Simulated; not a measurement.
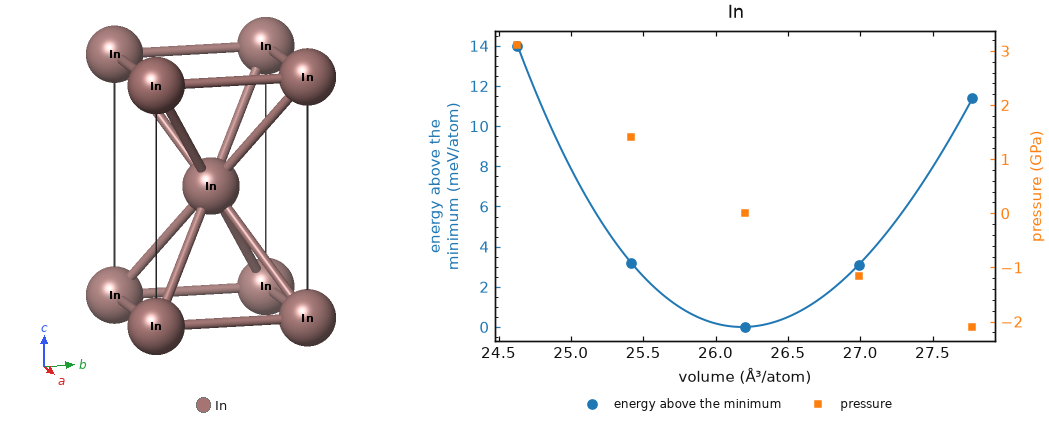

The figure shows the energy above the minimum and pressure against volume for In, space group I4/mmm (No. 139). The conventional cell is drawn beside the plot.

Starting cell:
```cif
data_structure
_symmetry_space_group_name_H-M 'P 1'
_symmetry_Int_Tables_number 1
_cell_length_a 3.4014
_cell_length_b 3.4014
_cell_length_c 3.4014
_cell_angle_alpha 123.492
_cell_angle_beta 123.492
_cell_angle_gamma 84.051
_cell_volume 26.20
loop_
_atom_site_label
_atom_site_type_symbol
_atom_site_fract_x
_atom_site_fract_y
_atom_site_fract_z
_atom_site_occupancy
In1 In 0.00000 0.00000 0.00000 1
```

Computed with an electronic-structure code: third-order Birch-Murnaghan fit to density functional energies at scaled volumes of the given relaxed cell, shape and atoms relaxed at each volume (as far as symmetry leaves them free); energies count from the fitted minimum; plane waves with PAW datasets, Γ-centred k mesh. Level: r2SCAN, no spin polarisation.

wave cutoff 500 eV; k mesh 18×18×18; occupations Gaussian; smearing width 0.1 eV.

**Give the fitted equation-of-state parameters.**

A third-order Birch–Murnaghan fit gives V0 = 26.18 Å³/atom, B0 = 42.8 GPa and B′ = 5.4.

**Read off the course of the pressure.**

It falls from 3.10 GPa at volume 24.631 Å³/atom to −2.10 GPa at 27.775 Å³/atom, and changes sign near 26.20 Å³/atom.

Wall time of the runs, where recorded: r2SCAN fixed-volume relaxation (4 runs), 39 to 53 s each; r2SCAN cell relaxation, 2.7 min. They ran on one thread of Arm Neoverse V1. Launch command: `dft run input.yaml --threads 1 --pin off --max-ram 2560MiB --backend cpu --events-out ev --progress --plain --runs-dir out`. This isn't a like-for-like benchmark. The hosts were shared, and the program was a development build.
